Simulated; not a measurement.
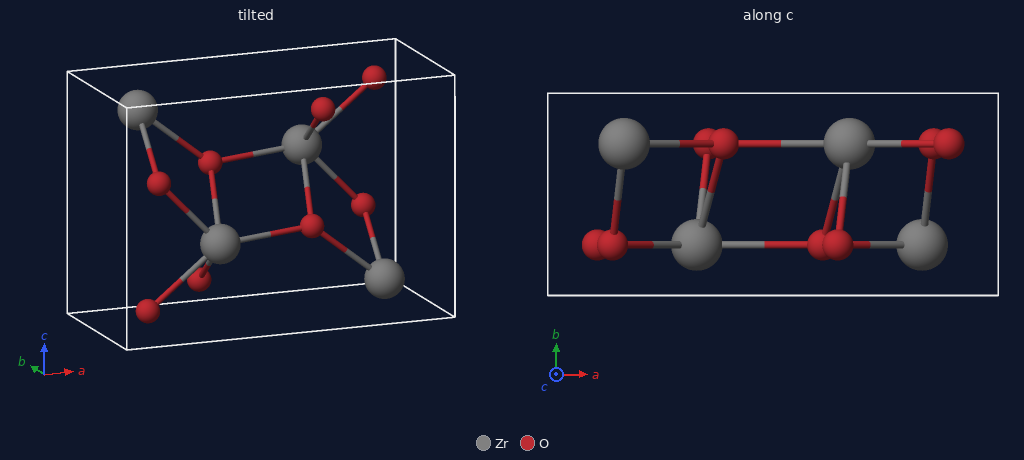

We look at a ball-and-stick model of the crystal slightly off an axis and along the c axis. One conventional unit cell is outlined, and atoms on its boundary appear in each equivalent place.

ZrO$_{2}$, space group Pnma (No. 62), a = 7.676 Å, b = 3.446 Å, c = 5.418 Å, α = 90.00°, β = 90.00°, γ = 90.00°. It goes back to a structure listed in the Materials Project. Earlier steps of the study, as a rule a relaxation of our own, may have changed the cell and positions, so they can lie some per cent off the listed ones. The program was used for an electronic-structure calculation on it.

This one geometry was computed with an electronic-structure code (DFT, plane waves, PAW) at five levels of theory: PBE with spin-orbit coupling, HSE06, PBE, PBE0 and r2SCAN. It was relaxed beforehand with r2SCAN.

> Which level gives the highest pressure at this volume, and what does that say about its equilibrium volume?

Highest: PBE with spin-orbit coupling (3.5 GPa) and PBE (3.5 GPa), which points to the largest equilibrium volume. Lowest, with the smallest volume: HSE06 (-2.4 GPa) and PBE0 (-2.4 GPa). Levels within 0.5 GPa of each other can't be told apart.

> How does the band gap change with the level of theory?

PBE: a gap of 4.15 eV, indirect; PBE with spin-orbit coupling: a gap of 4.15 eV, indirect; r2SCAN: a gap of 4.68 eV, indirect; HSE06: a gap of 5.80 eV, indirect; PBE0: a gap of 6.57 eV, indirect.

> Collect the results in a table.

| level | cutoff (eV) | k-mesh of the run's cell | gap (eV) | pressure (GPa) |
| --- | --- | --- | --- | --- |
| PBE with spin-orbit coupling | 420 | 4×8×6 | 4.15 | 3.5 |
| HSE06 | 420 | 2×4×4 | 5.80 | -2.4 |
| PBE | 420 | 4×8×6 | 4.15 | 3.5 |
| PBE0 | 420 | 2×4×4 | 6.57 | -2.4 |
| r2SCAN | 500 | 4×8×6 | 4.68 | 0.0 |

Gaps are taken on the k-mesh, the band path or extra points of each run.

Timing: 5 timed runs behind this (inputs of 12 atoms) needed 4.8 to 54 s of wall time each (median 14 s), on one NVIDIA H100 GPU, with 2 threads of AMD EPYC 7R13 (Zen 3). For example: r2SCAN single point, 4.8 s; PBE band structure, 6.7 s; PBE0 single point, 46 s; HSE06 single point, 54 s. Each time covers all that its run computed. The hosts were shared, so the times are rough. The program was a development build.
